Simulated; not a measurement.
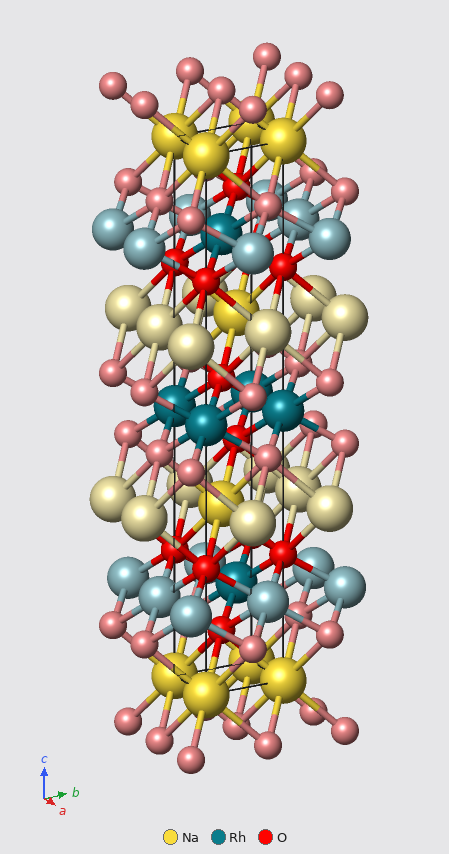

We look at a ball-and-stick model of the crystal slightly off an axis. Lines trace the edges of the conventional unit cell. Bonded atoms from the next cells complete the picture, in fainter colours.

NaRhO2, α-NaFeO₂ type, space group R-3m (No. 166), a = 3.116 Å, b = 3.116 Å, c = 15.321 Å, α = 90.00°, β = 90.00°, γ = 120.00°. The structure comes from a structure listed in the Materials Project. Earlier steps of the study may have refined or changed the cell and positions. It was the input of a calculation with the program.

This one geometry was computed with an electronic-structure code (DFT, plane waves, PAW) at six levels of theory: r2SCAN, LDA, dielectric-dependent PBE0 (fraction 1/eps_inf of PBE), LC-wPBE, PBE with spin-orbit coupling and HSE06. It was relaxed beforehand with r2SCAN.

Which level gives the highest pressure at this volume, and what does that say about its equilibrium volume?

Highest: PBE with spin-orbit coupling (5.4 GPa), which points to the largest equilibrium volume. Lowest, with the smallest volume: LDA (-8.1 GPa). Levels within 0.5 GPa of each other can't be told apart.

How does the band gap change with the level of theory?

LDA: a gap of 1.16 eV, indirect; PBE with spin-orbit coupling: a gap of 1.30 eV, indirect; r2SCAN: a gap of 1.72 eV, indirect; dielectric-dependent PBE0 (fraction 1/eps_inf of PBE): a gap of 2.88 eV, indirect; HSE06: a gap of 3.21 eV, indirect; LC-wPBE: a gap of 9.13 eV, indirect.

Collect the results in a table.

| level | cutoff (eV) | k-mesh of the run's cell | gap (eV) | pressure (GPa) |
| --- | --- | --- | --- | --- |
| r2SCAN | 500 | 10×10×10 | 1.72 | 0.0 |
| LDA | 420 | 10×10×10 | 1.16 | -8.1 |
| dielectric-dependent PBE0 (fraction 1/eps_inf of PBE) | 420 | 6×6×6 | 2.88 | 0.3 |
| LC-wPBE | 420 | 6×6×6 | 9.13 | -5.1 |
| PBE with spin-orbit coupling | 420 | 10×10×10 | 1.30 | 5.4 |
| HSE06 | 420 | 6×6×6 | 3.21 | -2.7 |

Gaps are taken on the k-mesh, the band path or extra points of each run.

Timing: 6 timed runs behind this (inputs of 4 atoms) needed 4.1 s to 2.3 min of wall time each (median 42 s), on 2 threads of Arm Neoverse V1. Among them: LDA single point, 4.1 s; r2SCAN single point, 8.1 s; LC-wPBE single point, 59 s; HSE06 single point, 1.9 min. Launch command: `dft run input.yaml --threads 2 --pin off --max-ram 2211MiB --backend cpu --events-out ev --progress --plain --runs-dir out`. The times give a sense of scale, and aren't a controlled comparison. The hosts were shared, so the times are rough. The program was a development build.
